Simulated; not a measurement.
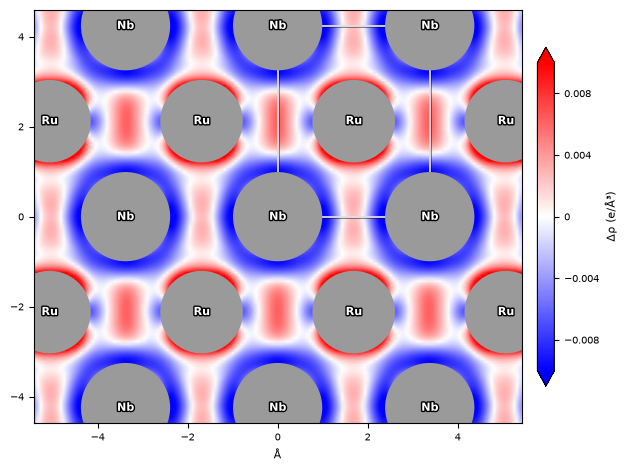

NbRu: difference of two self-consistent densities at the same geometry, ρ(r2SCAN) − ρ(PBEsol), on the (11̄0) plane of the conventional cell. Grey discs cover the cores, where the PAW densities can't be compared. Cores are masked to 1.0 Å (Nb) and 0.9 Å (Ru).

Space group P4/mmm.

Both runs: unnamed code, scalar-relativistic, plane waves and PAW, same cutoff, k-points and PAW files (made with PBE).

How does the change of level move the electrons?

Answer. Against PBEsol, and outside the masked cores, the largest gain lies at the edge of the masked core of Ru, and the largest loss lies at the edge of the masked core of Ru. Bader charges are Nb +1.01 and Ru −1.01 e with PBEsol and Nb +1.13 and Ru −1.13 e with r2SCAN. Among metals such charges hang on how the charge between the atoms is shared out. At this volume the pressure is 5 GPa with PBEsol and 10 GPa with r2SCAN.

Run times: 39 s (r2SCAN) and 31 s (base cell), on 1 thread of Arm Neoverse N1 (shared host).
